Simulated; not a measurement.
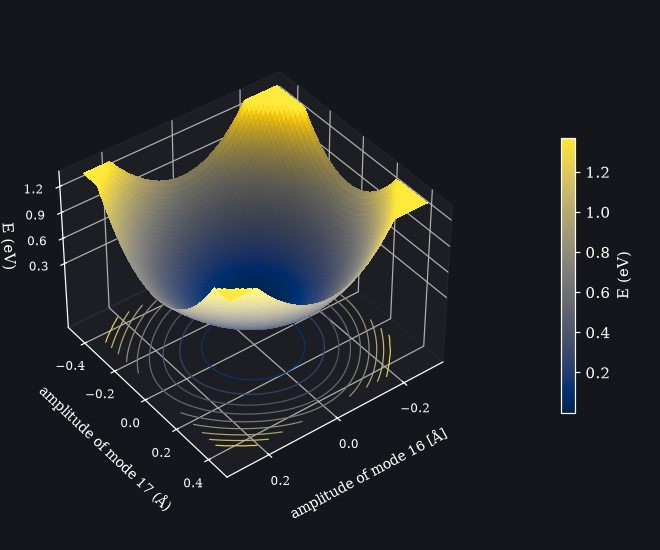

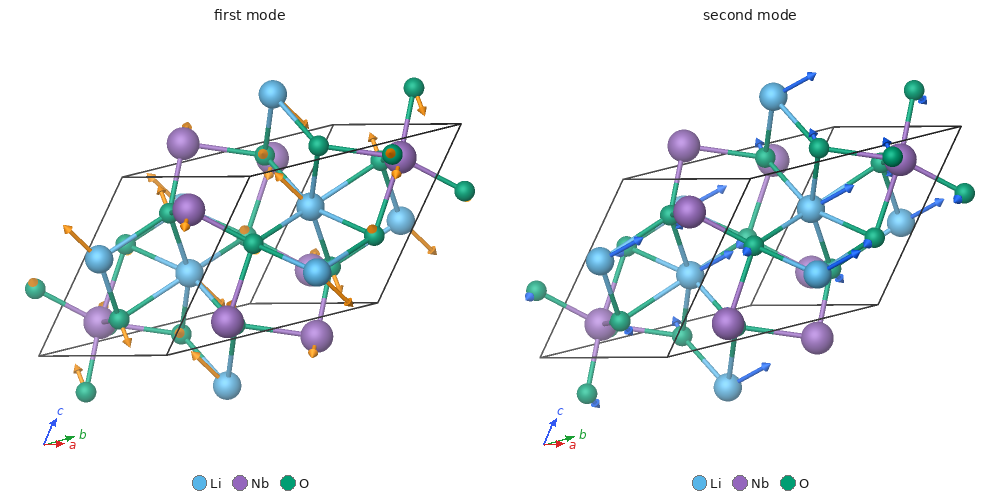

Energy landscape of LiNbO3 (R-3, No. 148; 10 atoms in the cell). The energy is mapped over two normal modes frozen in (zone-centre modes of the 10-atom cell of this scan). Coordinates scanned: (1) amplitude of mode 16 (286 cm⁻¹), largest displacement; (2) amplitude of mode 17 (290 cm⁻¹), largest displacement. Nothing is relaxed (the cell and all other modes fixed). The grid has 9 × 9 points; 45 points were computed and 36 follow by symmetry. Points are written as (first, second). Energies are in eV per cell, from the lowest grid point. These are results of DFT PBEsol, scalar-relativistic, plane waves, PAW, not measurements. Settings: cutoff 520 eV, k-mesh 6×6×6, gaussian smearing 0.05 eV, no spin polarisation.

Drawn: a relief with its contours projected below, the highest walls cut off. Between grid points the surface is interpolated. The second picture is the structure at the lowest point

**Summarise what can be read from the map.**

The lowest grid point is at (0.000 Å, 0.000 Å). It is the only kind of minimum in the scanned range. The highest grid point, (−0.279 Å, −0.448 Å), lies 2.22 eV above the lowest. The gap on the k-mesh is 4.0 eV at the lowest point and runs from 2.9 to 4.0 eV over the map.

Grid values (eV):

| second ↓, first → | −0.279 | −0.209 | −0.140 | −0.070 | 0.000 | 0.070 | 0.140 | 0.209 | 0.279 |
| --- | --- | --- | --- | --- | --- | --- | --- | --- | --- |
| 0.448 | 2.22 | 1.56 | 1.14 | 0.90 | 0.83 | 0.90 | 1.08 | 1.39 | 1.80 |
| 0.336 | 1.62 | 1.07 | 0.71 | 0.51 | 0.45 | 0.51 | 0.67 | 0.93 | 1.28 |
| 0.224 | 1.21 | 0.74 | 0.42 | 0.25 | 0.19 | 0.24 | 0.39 | 0.61 | 0.92 |
| 0.112 | 0.98 | 0.54 | 0.26 | 0.10 | 0.05 | 0.09 | 0.23 | 0.44 | 0.72 |
| 0.000 | 0.90 | 0.48 | 0.20 | 0.05 | 0.00 | 0.04 | 0.17 | 0.38 | 0.65 |
| −0.112 | 0.98 | 0.54 | 0.26 | 0.10 | 0.05 | 0.09 | 0.23 | 0.44 | 0.72 |
| −0.224 | 1.21 | 0.74 | 0.42 | 0.25 | 0.19 | 0.24 | 0.39 | 0.61 | 0.92 |
| −0.336 | 1.62 | 1.07 | 0.71 | 0.51 | 0.45 | 0.51 | 0.67 | 0.93 | 1.28 |
| −0.448 | 2.22 | 1.56 | 1.14 | 0.90 | 0.83 | 0.90 | 1.08 | 1.39 | 1.80 |

The input of one point:

```yaml
crystal:
  lattice:
    - [2.5974691422, 1.4996495084, 4.7264551862]
    - [-2.5974691422, 1.4996495084, 4.7264551862]
    - [0.0, -2.999299017, 4.7264551861]
  atoms:
    - { symbol: Li, position: [0.3567507877, 0.3567507877, 0.3567507877] }
    - { symbol: Li, position: [0.6432492123, 0.6432492123, 0.6432492123] }
    - { symbol: Nb, position: [0.1444094937, 0.1444094937, 0.1444094937] }
    - { symbol: Nb, position: [0.8555905063, 0.8555905063, 0.8555905063] }
    - { symbol: O, position: [0.5610912778, 0.9569062817, 0.2157165794] }
    - { symbol: O, position: [0.2157165794, 0.5610912778, 0.9569062817] }
    - { symbol: O, position: [0.9569062817, 0.2157165794, 0.5610912778] }
    - { symbol: O, position: [0.4389087222, 0.0430937183, 0.7842834206] }
    - { symbol: O, position: [0.7842834206, 0.4389087222, 0.0430937183] }
    - { symbol: O, position: [0.0430937183, 0.7842834206, 0.4389087222] }
basis:
  ecutwfc: 520.0
kpoints:
  mp_grid: { grid: [6, 6, 6] }
hamiltonian:
  xc: pbesol
  pseudopotentials: { kind: paw, paw: { folder: soft_1 } }
scf:
  occupations: { method: gaussian, width: 0.05 }
output:
  forces: true
  stress: true
  eigenvalues: true
  write_density: true
  write_potential: true
  elf: true
  volumetric_format: npy
```

The whole map (45 points run) took 20 min on 4 threads of Arm Neoverse N1, with other jobs on the host.
